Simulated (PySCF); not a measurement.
# Ir: 7 runs along one coordinate

System: Ir (Fm-3m, 1 atom in the cell).
Method: Kohn-Sham DFT of a periodic cell in Gaussian orbitals, PBEsol, DZVP-MOLOPT-SR/GTH-PBE, no spin polarisation (PySCF 2.14.0).

The 7 runs differ only in the geometry, by an even scaling of the cell at fixed fractional positions. The structure derives from an entry of the Crystallography Open Database.

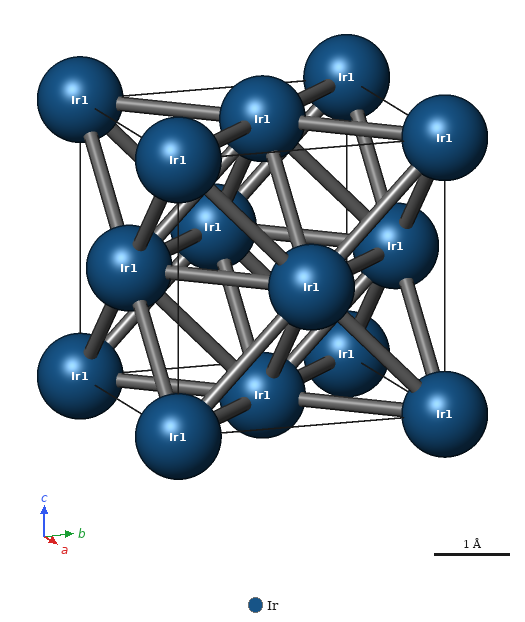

Figure 1. The structure of run 4 (ball-and-stick view of the cell 4 times as large as that of the calculation, set on its symmetry axes, seen slightly off an axis; atoms are numbered from 1 in the order of the input). An atom can appear more than once, as a periodic image.

**Input of run 4**
```python
import json
import numpy as np
from pyscf.pbc import gto, scf, dft, df
from pyscf.pbc.tools import pyscf_ase
from ase.io import read

atoms = read('POSCAR')
cell = pyscf_ase.cell_from_ase(atoms)
cell.basis = 'DZVP-MOLOPT-SR-GTH-q17'
cell.pseudo = 'GTH-PBE-q17'
cell.ke_cutoff = 101  # hartree
cell.exp_to_discard = 0.02
cell.precision = 1e-08
cell.max_memory = 5880  # MB
cell.verbose = 4
cell.build()

res = {}
kpts = cell.make_kpts([4, 4, 4])
mf = dft.KRKS(cell, kpts, xc='pbesol')
mf = mf.multigrid_numint()
mf = mf.smearing(sigma=0.00183747, method='fermi')  # hartree
mf.conv_tol = 1e-07
mf.max_cycle = 60

atoms.calc = pyscf_ase.PySCF(method=mf)
print('ASE energy = %.8f eV' % atoms.get_potential_energy())
mf = atoms.calc.method_scan
res.update(converged=bool(mf.converged), e_tot=mf.e_tot, nelec=cell.nelectron, nao=cell.nao, mesh=list(map(int, cell.mesh)), a=cell.lattice_vectors().tolist(), coords=cell.atom_coords().tolist(),
           mo_energy=[np.real(x).tolist() for x in mf.mo_energy], mo_occ=[np.real(x).tolist() for x in mf.mo_occ])
res.update(e_free=mf.e_free, e_zero=mf.e_zero)
res.update(kpts=cell.get_scaled_kpts(kpts).tolist())
res['parts'] = {k: float(np.real(v)) for k, v in mf.scf_summary.items() if np.isscalar(v)}
json.dump(res, open('results.json', 'w'))
if not mf.converged:
    raise SystemExit('SCF not converged')

print('levels (eV)')
for i, kp in enumerate(res['kpts'][:40]):
    print('k %7.4f %7.4f %7.4f  ' % tuple(kp), ' '.join('%.3f' % (x * 27.211386) for x in res['mo_energy'][i][:14]))

# Mulliken populations
dm, s = np.asarray(mf.make_rdm1()), np.asarray(mf.get_ovlp())
sites = cell.aoslice_by_atom()[:, 2:]
tot = np.einsum('kij,kji->i', dm, s).real / len(kpts)
res['mulliken'] = [cell.atom_charge(i) - tot[a0:a1].sum() for i, (a0, a1) in enumerate(sites)]
print('Mulliken charges', np.round(res['mulliken'], 5))
res['done'] = True
json.dump(res, open('results.json', 'w'))
```

**File POSCAR of run 4**
```
Ir
1.0
    0.0000000000      1.9156000000      1.9156000000
    1.9156000000      0.0000000000      1.9156000000
    1.9156000000      1.9156000000      0.0000000000
Ir
1
Direct
    0.0000000000      0.0000000000      0.0000000000
```

Command:
```bash
OMP_NUM_THREADS=4 python -u run.py > log
```

Lattice vectors (Å) and fractional positions of run 4:
```
   0.000000    1.915600    1.915600
   1.915600    0.000000    1.915600
   1.915600    1.915600    0.000000
Ir  0.000000  0.000000  0.000000
```

Run 3 differs from it as follows:
```diff
-    0.0000000000      1.9156000000      1.9156000000
-    1.9156000000      0.0000000000      1.9156000000
-    1.9156000000      1.9156000000      0.0000000000
+    0.0000000000      1.9027432368      1.9027432368
+    1.9027432368      0.0000000000      1.9027432368
+    1.9027432368      1.9027432368      0.0000000000
```

**Results, with one run withheld**

```csv
run,volume per atom (Å³),"free energy per atom, from the lowest run given (meV)"
1,13.215,16.88
2,13.496,0.00
3,13.778,?
4,14.059,12.74
5,14.340,38.87
6,14.621,76.16
7,14.902,123.29
```

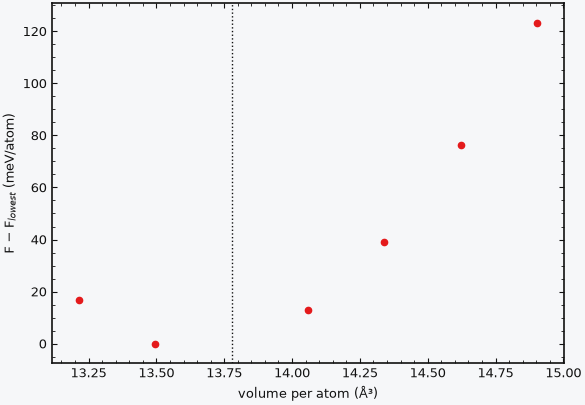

Figure 2. Free energy per atom of the runs given; the dotted line marks run 3.

Estimate the energy of run 3 from the others.

A cubic polynomial in V^(−2/3) (the Birch–Murnaghan form), fitted to the 6 runs given, misses them by at most 0.01 meV per atom. With x = V^(−2/3) − 0.17146 Å⁻², it reads F = 14.657 − 9311.1 x + 1.265e+06 x² + 3.4793e+06 x³ (meV per atom). At run 3 it gives −0.77 meV per atom, and the run itself gives −0.76. The fit has its minimum at 13.650 Å³ per atom, where V d²F/dV² gives 417 GPa: the bulk modulus at this level, since symmetry fixes the shape and the positions.

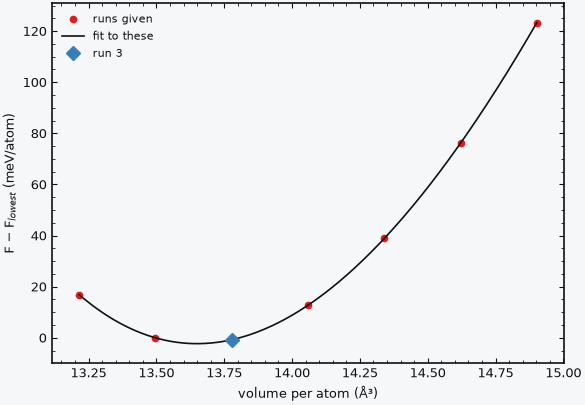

Figure 3. The fit and the withheld run.

**Output, shortened to warnings, some set-up lines, iterations and results (run 3)**
```
[...]
cycle= 1 E= -105.277305260379  delta_E= -0.0357  |g|= 3.92  |ddm|= 42.8
cycle= 2 E= -105.276841089389  delta_E= 0.000464  |g|= 3.85  |ddm|= 48.1
cycle= 3 E= -105.398657993152  delta_E= -0.122  |g|= 0.0367  |ddm|= 20.8
cycle= 4 E= -105.398665609945  delta_E= -7.62e-06  |g|= 0.00525  |ddm|= 0.218
cycle= 5 E= -105.398665848589  delta_E= -2.39e-07  |g|= 0.000194  |ddm|= 0.0326
cycle= 6 E= -105.398665848893  delta_E= -3.04e-10  |g|= 1.12e-06  |ddm|= 0.00126
    sigma = 0.00183747  Optimized mu = 0.9801996117  entropy = 0.119349150542
nelec by numeric integration = 16.999999999999964
    Total E(T) = -105.398665848893  Free energy = -105.398885149377  E0 = -105.398775499135
Extra cycle  E= -105.398665848893  delta_E= 4.26e-14  |g|= 4.29e-07  |ddm|= 9.67e-06
converged SCF energy = -105.398665848893
ASE energy = -2868.04378241 eV
levels (eV)
k  0.0000  0.0000  0.0000   -65.805 -23.592 -23.592 -23.592 15.357 22.862 22.862 22.862 25.716 25.716 41.483 47.789 47.789 47.789
k -0.0000 -0.0000  0.2500   -65.768 -24.030 -23.652 -23.652 17.632 22.264 23.320 23.320 25.869 25.870 41.460 45.060 53.930 53.930
k -0.0000 -0.0000  0.5000   -65.731 -24.451 -23.713 -23.713 18.421 22.747 22.747 25.978 27.926 27.926 34.447 42.162 47.123 47.123
k -0.0000 -0.0000  0.7500   -65.768 -24.030 -23.652 -23.652 17.632 22.264 23.320 23.320 25.869 25.870 41.460 45.060 53.930 53.930
k  0.0000  0.2500  0.0000   -65.768 -24.030 -23.652 -23.652 17.632 22.264 23.320 23.320 25.869 25.870 41.460 45.060 53.930 53.930
k  0.0000  0.2500  0.2500   -65.756 -24.012 -23.752 -23.752 18.427 20.744 23.690 24.945 24.945 26.707 46.973 46.973 48.120 50.387
k -0.0000  0.2500  0.5000   -65.719 -24.307 -23.939 -23.813 19.657 21.034 23.001 24.852 28.098 30.901 35.270 42.789 44.609 48.942
k -0.0000  0.2500  0.7500   -65.731 -24.211 -23.959 -23.713 20.236 21.676 22.081 24.366 25.480 29.918 38.825 41.824 46.891 52.668
k  0.0000  0.5000  0.0000   -65.731 -24.451 -23.713 -23.713 18.421 22.747 22.747 25.978 27.926 27.926 34.447 42.162 47.123 47.123
k  0.0000  0.5000  0.2500   -65.719 -24.307 -23.939 -23.813 19.657 21.034 23.001 24.852 28.098 30.901 35.270 42.789 44.609 48.942
k  0.0000  0.5000  0.5000   -65.706 -24.403 -23.911 -23.911 18.587 19.203 27.890 28.539 28.539 28.607 37.742 39.531 39.531 50.931
k -0.0000  0.5000  0.7500   -65.719 -24.307 -23.939 -23.813 19.657 21.034 23.001 24.852 28.098 30.901 35.270 42.789 44.609 48.942
k  0.0000  0.7500  0.0000   -65.768 -24.030 -23.652 -23.652 17.632 22.264 23.320 23.320 25.869 25.870 41.460 45.060 53.930 53.930
k  0.0000  0.7500  0.2500   -65.731 -24.211 -23.959 -23.713 20.236 21.676 22.081 24.366 25.480 29.918 38.825 41.824 46.891 52.668
k  0.0000  0.7500  0.5000   -65.719 -24.307 -23.939 -23.813 19.657 21.034 23.001 24.852 28.098 30.901 35.270 42.789 44.609 48.942
k  0.0000  0.7500  0.7500   -65.756 -24.012 -23.752 -23.752 18.427 20.744 23.690 24.945 24.945 26.707 46.973 46.973 48.120 50.387
k  0.2500  0.0000  0.0000   -65.768 -24.030 -23.652 -23.652 17.632 22.264 23.320 23.320 25.869 25.870 41.460 45.060 53.930 53.930
[...]
```

Notes: Points of doubt noted for this run: coarse mesh. Spin–orbit coupling is left out, which matters for Ir. The k-point mesh is coarse for a cell of this size, so the results may not be converged.

Run times: 7 timed runs behind this took 25 to 31 s of wall time each (median 27 s), on 4 threads of AMD EPYC 7R13 (Zen 3). The hosts were shared with other jobs.
